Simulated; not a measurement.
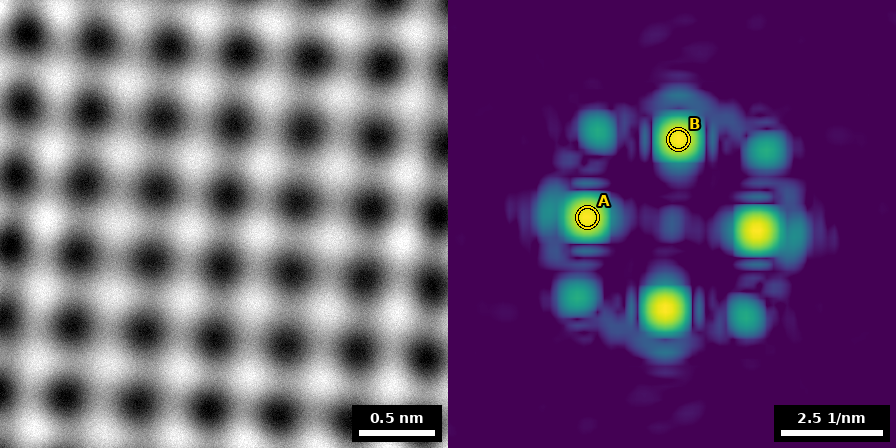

HRTEM-like image of a crystal. Simulated in the weak-phase-object approximation with neutral-atom potentials: 80 kV, Cs = 1.00 mm, defocus −775 Å (negative is underfocus), defocus spread 30 Å, aperture 0.29 1/Å. Shot noise was added.

The right panel is the modulus of the image's Fourier transform on a logarithmic scale.

Q: Which lattice spacings do the marked spots stand for, and what angle do A and B enclose?

A: 4.8 Å, B: 4.8 Å; A and B enclose about 90°.

The crystal is Si (Im-3m, No. 229) along [001]; the spots are (110) and (1 -1 0). Model: coordinates from a relaxation with DFT PBE, scalar-relativistic, plane waves, PAW.

Cost: the PBE cell relaxation behind this (6 atoms in its input) took 7.4 s (wall time) on one thread (processor not recorded). The program was a development build.
